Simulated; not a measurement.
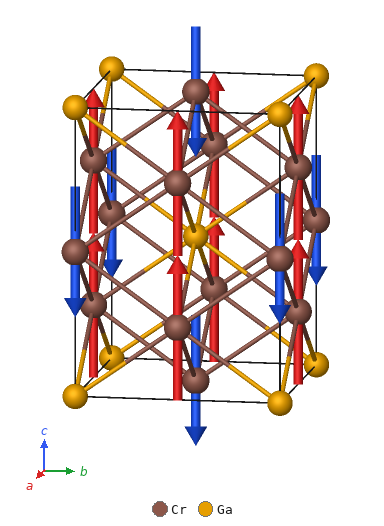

Drawn in the ball-and-stick manner and seen slightly off an axis. Atoms at the boundary of the simulation cell (the box) are drawn once for each face, edge or corner they touch. Arrows are the site magnetic moments above 0.25 μB; longer means larger, and red and blue are up and down (without spin-orbit coupling the axis itself is arbitrary).

This is the state reached for Cr3Ga. Level of theory and settings: DFT PBE, scalar-relativistic, plane waves, PAW, 420 eV cutoff, a 10×10×6 sampling of the Brillouin zone, Gaussian smearing of 0.1 eV, collinear spins.

Q: How are the moments ordered?

A: Ferrimagnetic (within this cell). Site moments: 4 Cr +2.1 μB and 2 Cr −1.6 μB. The net spin moment of the whole cell is 5.7 μB, including what lies between the atoms and on sites without an arrow.

The cell started as a structure listed in the Materials Project, with elements exchanged, so it need not be a known form of the compound. The structure drawn was relaxed with DFT PBE, scalar-relativistic, plane waves, PAW.

Timing: the PBE cell relaxation behind this (8 atoms in its input) needed 7.9 min (wall time) on one thread of Arm Neoverse N1, with a peak memory of 1.1 GiB. Launch command: `dft run input.yaml --threads 1 --pin off --max-ram 2560MiB --backend cpu --events-out ev --progress --plain --runs-dir out`. The host was shared, and the program was a development build.
